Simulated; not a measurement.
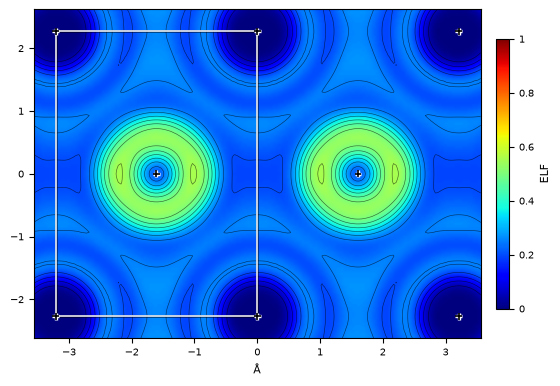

The ELF on a plane through atoms (crosses mark nuclei in the plane).

Method: Kohn-Sham DFT of a periodic cell, PBEsol, built-in PAW.

Candidates:
A. Cu, a = 3.53 Å, b = 3.53 Å, c = 3.53 Å, α = 90.00°, β = 90.00°, γ = 90.00°. Space group Fm-3m; computed pressure about 5 GPa in this cell.
B. InPd, a = 3.21 Å, b = 3.21 Å, c = 3.21 Å, α = 90.00°, β = 90.00°, γ = 90.00°. Space group Pm-3m; a cell that goes back to a database of computed crystals (as listed there, or changed since), not necessarily the ambient phase; computed pressure about 5 GPa in this cell.
C. AlAu₂, a = 3.32 Å, b = 3.32 Å, c = 8.74 Å, α = 90.00°, β = 90.00°, γ = 90.00°. Space group I4/mmm; a cell that goes back to a database of computed crystals (as listed there, or changed since), not necessarily the ambient phase.

> Which candidate gave the map?

Candidate B: InPd on the (011̄) plane of the conventional cell, which holds In and Pd. In–Pd (2.78 Å): the ELF is about 0.25 at the midpoint (no localised pair shows between them).

Wall times: PBEsol cell relaxation (2 runs), 4.3 to 7.5 s each on 2 threads; PBEsol single point (3 atoms), 7.7 s on one thread. They ran on various Arm Neoverse and Intel Xeon processors. Each time covers all that its run computed. The hosts were shared, and the program was a development build.
